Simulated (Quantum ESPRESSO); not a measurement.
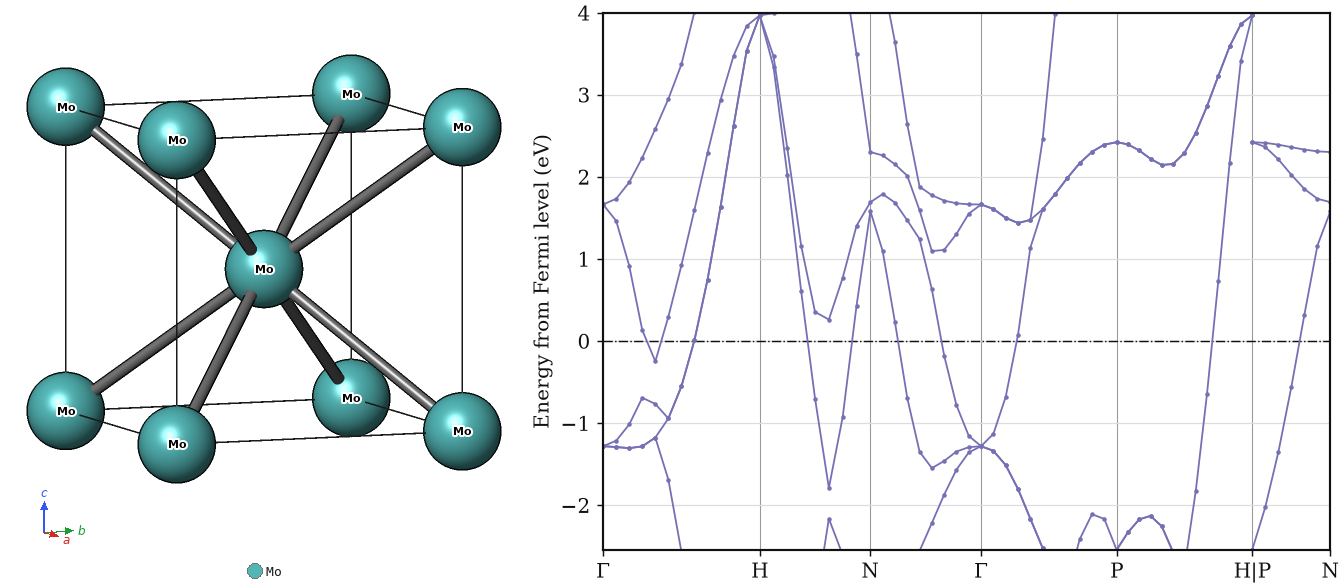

Band structure, beside the structure. Energies are counted from the Fermi level.

System: bcc Mo, space group Im-3m, 1 atom in the primitive cell.

```cif
data_structure
_symmetry_space_group_name_H-M 'Im-3m'
_symmetry_Int_Tables_number 229
_cell_length_a 3.1676
_cell_length_b 3.1676
_cell_length_c 3.1676
_cell_angle_alpha 90.000
_cell_angle_beta 90.000
_cell_angle_gamma 90.000
_cell_volume 31.78
loop_
_atom_site_label
_atom_site_type_symbol
_atom_site_symmetry_multiplicity
_atom_site_Wyckoff_symbol
_atom_site_fract_x
_atom_site_fract_y
_atom_site_fract_z
_atom_site_occupancy
Mo1 Mo 2 a 0.00000 0.00000 0.00000 1
```

Level of theory: PBEsol, PseudoDojo 0.4.1 SR PBEsol standard, no spin polarisation, no spin-orbit coupling, 12×12×12 k mesh, 1088 eV cutoff, Fermi-Dirac smearing of 0.05 eV; code Quantum ESPRESSO 7.5.

### Metal, semiconductor or insulator?

A metal: bands cross the Fermi level along this path.

### Which levels at Γ lie nearest to the Fermi level?

At Γ the nearest levels lie 1.28 eV below and 1.67 eV above the Fermi level.

The cell is at −9 GPa in this functional. Bands are joined in order of energy, so crossings between the computed points show as kinks or gaps.

Run time: the PBEsol band structure behind this needed 12 s of wall time on 2 MPI ranks of Arm Neoverse V2. The host was shared with other jobs.
